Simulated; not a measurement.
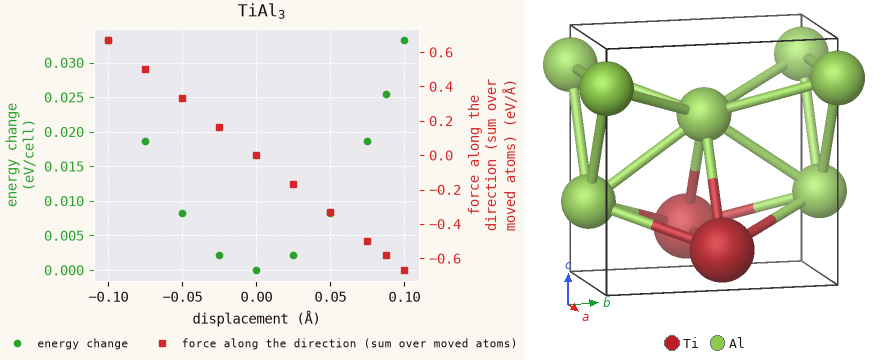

The plot gives the computed energy change and force along the direction (sum over moved atoms) against displacement for TiAl₃, space group Pmm2 (No. 25). The cell is drawn beside the plot.

Starting cell:
```xyz
4
Lattice="2.7814 0.0000 0.0000 0.0000 4.6711 0.0000 0.0000 0.0000 4.8934" Properties=species:S:1:pos:R:3 pbc="T T T"
Ti    0.0000    2.3355    0.7984
Al    1.3907    2.3355    3.2494
Al    1.3907    0.0000    1.6300
Al    0.0000    0.0000    4.1089
```

Calculation: all atoms of one element of a crystal moved along a line, all else fixed, by plane-wave density functional theory with PAW datasets, free energies less that of the undisturbed cell; scalar-relativistic. Level: PBEsol, no spin polarisation.

wave cutoff 420 eV; k mesh 18×10×10; occupations Gaussian; smearing width 0.15 eV; k shift (0, 0, 0) (mesh steps); start relaxed; moved element Al; direction (0, 1, 0) (Cartesian unit vector).

The points at displacement −0.075, −0.025, 0.05 and 0.1 follow from computed ones by symmetry.

### Is the given structure stable along this path?

Yes: the energy rises on both sides of the starting structure, which is therefore a minimum along this path.

### What does the force along the direction (sum over moved atoms) do across the range?

It falls from 0.67 eV/Å at displacement −0.1000 Å to −0.67 eV/Å at 0.1000 Å, and changes sign near 0.000 Å.

### What does the calculation give for the harmonic force constant k (E = k x²/2 near the start)?

6.62 eV/Å².

Run times: 6 of the runs behind this (PBEsol single point; inputs of 4 atoms) took 28 to 43 s of wall time each (median 31 s), on one thread of Intel Xeon Platinum 8488C (Sapphire Rapids). Launch command: `dft run input.yaml --threads 1 --pin off --max-ram 2560MiB --backend cpu --events-out ev --progress --plain --runs-dir out`. The hosts were shared, so the times are rough. The program was a development build.
